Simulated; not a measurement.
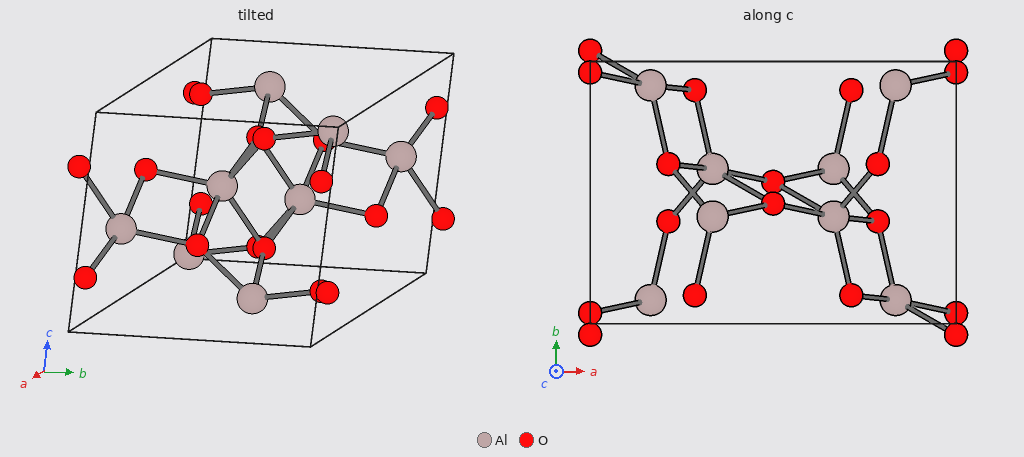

View slightly off an axis and along the c axis, drawn as a ball-and-stick model. The edges of the conventional unit cell are marked.

Al₂O₃, space group C2/c (No. 15), a = 8.739 Å, b = 5.705 Å, c = 5.090 Å, α = 90.00°, β = 114.42°, γ = 90.00°. The cell started as a structure listed in the Materials Project. Earlier steps of the study may have refined or changed the cell and positions. It was run through an electronic-structure code as a DFT input.

This one geometry was computed with an electronic-structure code (DFT, plane waves, PAW) at four levels of theory: PBE0, HSE06, PBE and r2SCAN. It was relaxed beforehand with r2SCAN.

### Which level gives the highest pressure at this volume, and what does that say about its equilibrium volume?

Highest: PBE (5.3 GPa), which points to the largest equilibrium volume. Lowest, with the smallest volume: PBE0 (-0.3 GPa), HSE06 (-0.2 GPa) and r2SCAN (0.0 GPa). Levels within 0.5 GPa of each other can't be told apart.

### How does the band gap change with the level of theory?

PBE: a gap of 4.79 eV, indirect, though the smallest direct gap is only 7 meV larger; r2SCAN: a gap of 5.43 eV, indirect, though the smallest direct gap is only 8 meV larger; HSE06: a gap of 6.54 eV, indirect; PBE0: a gap of 7.29 eV, indirect.

### Collect the results in a table.

| level | cutoff (eV) | k-mesh of the run's cell | gap (eV) | pressure (GPa) |
| --- | --- | --- | --- | --- |
| PBE0 | 420 | 4×4×4 | 7.29 | -0.3 |
| HSE06 | 420 | 4×4×4 | 6.54 | -0.2 |
| PBE | 420 | 6×6×6 | 4.79 | 5.3 |
| r2SCAN | 500 | 6×6×6 | 5.43 | 0.0 |

Gaps are taken on the k-mesh, the band path or extra points of each run.

Wall time of the runs with 10 atoms in the input: PBE band structure, 5.3 s; r2SCAN single point, 8.8 s; HSE06 single point, 71 s; PBE0 single point, 71 s. They ran on 4 threads of Arm Neoverse V2. Launch command: `dft run input.yaml --threads 4 --pin off --max-ram 6451MiB --backend cpu --events-out ev --progress --plain --runs-dir out`. Each time covers all that its run computed. The hosts were shared with other jobs. The program was a development build.
